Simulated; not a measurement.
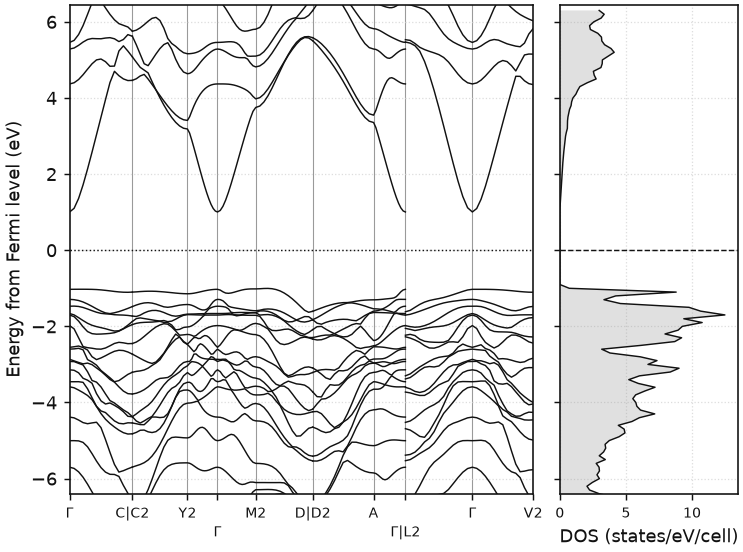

Band structure and density of states. Energies are counted from the Fermi level.

### Which system does the plot belong to?
A. Ga2O3, space group C2/m, 10 atoms in the cell; PBE
B. SnPt3, space group Pm-3m, 4 atoms in the cell; PBEsol
C. Pb2Au, space group I4/mcm, 6 atoms in the cell; r2SCAN

A. The bands leave a gap. The gap along this path is 2.01 eV, from the valence-band top between M2 and D to the conduction-band bottom at Γ; the smallest direct gap, at Γ, is only slightly larger at 2.03 eV. The top valence band spans 0.6 eV and the lowest conduction band 4.6 eV. The direct gaps are 4.77 eV at M2, 4.66 eV at A and 2.03 eV at Γ.

Method: DFT PBE, scalar-relativistic, plane waves, PAW, no spin polarisation, 10×10×6 k mesh, 420 eV cutoff, Gaussian smearing of 0.02 eV.

Cost: 3 timed runs behind this (inputs of 4 to 10 atoms) took 99 s to 8.2 min of wall time each, on 1 to 2 threads of Arm Neoverse V2 or Intel Xeon at 2.5 GHz (Skylake/Cascade Lake). The hosts were shared, and the program was a development build.
